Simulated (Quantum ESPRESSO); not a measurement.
**EuO: 7 runs along one coordinate**

System: EuO (Fm-3m, 2 atoms in the cell).
Method: Kohn-Sham DFT of a periodic cell, PBE, SSSP 1.3 efficiency PBE, spin-polarised (Quantum ESPRESSO 7.5).

The 7 runs differ only in the geometry, by an even scaling of the cell at fixed fractional positions. The structure derives from an entry of the Crystallography Open Database.

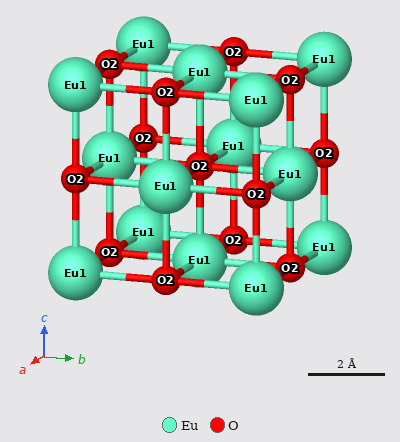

Figure 1. The structure of run 4 (ball-and-stick view of the cell 4 times as large as that of the calculation, set on its symmetry axes, seen slightly off an axis; atoms are numbered from 1 in the order of the input).

**Input of run 4**
```
&CONTROL
  calculation = 'scf'
  prefix = 'pwscf'
  outdir = './tmp'
  pseudo_dir = './pseudo'
  tprnfor = .true.
  tstress = .true.
  disk_io = 'low'
/
&SYSTEM
  ibrav = 0
  nat = 2
  ntyp = 2
  ecutwfc = 55
  ecutrho = 440
  nbnd = 21
  occupations = 'smearing'
  smearing = 'fd'
  degauss = 0.00367493
  nspin = 2
  starting_magnetization(1) = 0.4118
  starting_magnetization(2) = 0
/
&ELECTRONS
  conv_thr = 4d-10
  electron_maxstep = 120
  mixing_beta = 0.3
/
ATOMIC_SPECIES
Eu   151.9640 Eu.paw.z_17.atompaw.wentzcovitch.v1.2.upf
O     15.9990 O.pbe-n-kjpaw_psl.0.1.UPF
CELL_PARAMETERS angstrom
   0.0000000000    2.5719500000    2.5719500000
   2.5719500000    0.0000000000    2.5719500000
   2.5719500000    2.5719500000    0.0000000000
ATOMIC_POSITIONS crystal
Eu     0.0000000000    0.0000000000    0.0000000000
O      0.5000000000    0.5000000000    0.5000000000
K_POINTS automatic
9 9 9 0 0 0
```

**File pp_density.in of run 4**
```
&INPUTPP
  prefix = 'pwscf'
  outdir = './tmp'
  filplot = 'density.dat'
  plot_num = 0
/
&PLOT
  nfile = 1
  filepp(1) = 'density.dat'
  iflag = 3
  output_format = 6
  fileout = 'density.cube'
/
```

**File pp_potential.in of run 4**
```
&INPUTPP
  prefix = 'pwscf'
  outdir = './tmp'
  filplot = 'potential.dat'
  plot_num = 11
/
&PLOT
  nfile = 1
  filepp(1) = 'potential.dat'
  iflag = 3
  output_format = 6
  fileout = 'potential.cube'
/
```

**File pp_spin.in of run 4**
```
&INPUTPP
  prefix = 'pwscf'
  outdir = './tmp'
  filplot = 'spin.dat'
  plot_num = 6
/
&PLOT
  nfile = 1
  filepp(1) = 'spin.dat'
  iflag = 3
  output_format = 6
  fileout = 'spin.cube'
/
```

Command:
```bash
OMP_NUM_THREADS=1 pw.x -in pw.in > pw.out
OMP_NUM_THREADS=1 pp.x -in pp_density.in > pp_density.out
OMP_NUM_THREADS=1 pp.x -in pp_potential.in > pp_potential.out
OMP_NUM_THREADS=1 pp.x -in pp_spin.in > pp_spin.out
```

Lattice vectors (Å) and fractional positions of run 4:
```
   0.000000    2.571950    2.571950
   2.571950    0.000000    2.571950
   2.571950    2.571950    0.000000
Eu  0.000000  0.000000  0.000000
O   0.500000  0.500000  0.500000
```

Run 6 has the same physical settings and fractional positions; its lattice vectors (Å) are:
```
   0.000000    2.605795    2.605795
   2.605795    0.000000    2.605795
   2.605795    2.605795    0.000000
```

**Results, with one run withheld**

| run | volume per atom (Å³) | free energy per atom, from the lowest run given (meV) | pressure (GPa) |
| --- | --- | --- | --- |
| 1 | 15.992 | 0.76 | 1.25 |
| 2 | 16.333 | 0.00 | −0.81 |
| 3 | 16.673 | 3.47 | −2.66 |
| 4 | 17.013 | 10.76 | −4.35 |
| 5 | 17.354 | 21.35 | −5.83 |
| 6 | 17.694 | ? | ? |
| 7 | 18.034 | 51.02 | −8.24 |

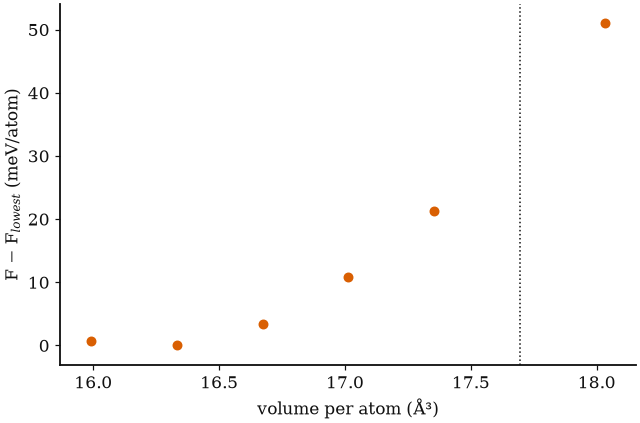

Figure 2. Free energy per atom of the runs given; the dotted line marks run 6.

What should run 6 give?

A cubic polynomial in V^(−2/3) (the Birch–Murnaghan form), fitted to the 6 runs given, misses them by at most 0.02 meV per atom. With x = V^(−2/3) − 0.15198 Å⁻², it reads F = 7.439 − 3740.2 x + 4.4949e+05 x² + 1.2708e+06 x³ (meV per atom). At run 6 it gives 34.89 meV per atom, and the run itself gives 34.89. The slope of the fit gives a pressure −dF/dV of −7.01 GPa there, and the run prints −7.15 GPa. The two needn't agree exactly: the fit is approximate, and the printed stress carries an error of its own. The fit has its minimum at 16.219 Å³ per atom, where V d²F/dV² gives 99.5 GPa: the bulk modulus at this level, since symmetry fixes the shape and the positions.

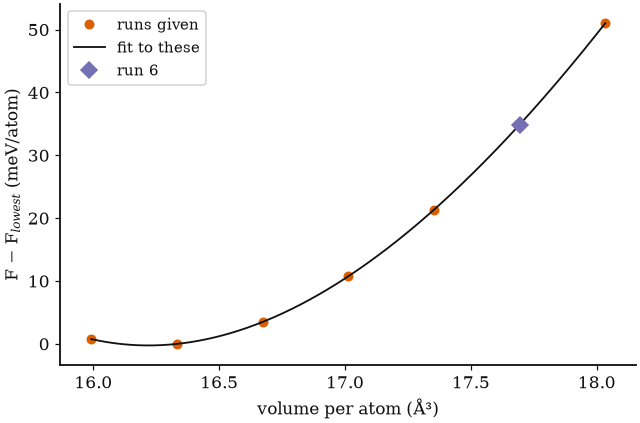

Figure 3. The fit and the withheld run.

**Some lines of the output (run 6)**
```
[...]
     total energy              =    -684.46316525 Ry
     total energy              =    -684.46443892 Ry
     total energy              =    -684.46742438 Ry
     total energy              =    -684.46740988 Ry
     total energy              =    -684.46747899 Ry
     total energy              =    -684.46750029 Ry
     total energy              =    -684.46750286 Ry
     total energy              =    -684.46750442 Ry
     total energy              =    -684.46750451 Ry
     the Fermi energy is    13.6644 ev
!    total energy              =    -684.46750452 Ry
     The total energy is F=E-TS. E is the sum of the following terms:
     Computing stress (Cartesian axis) and pressure
          total   stress  (Ry/bohr**3)                   (kbar)     P=      -71.52
```

Cost: 7 timed runs behind this (PBE single point; inputs of 2 atoms) took 74 s to 2.1 min of wall time each (median 1.9 min), on one thread of Arm Neoverse V1. The hosts were shared with other jobs.
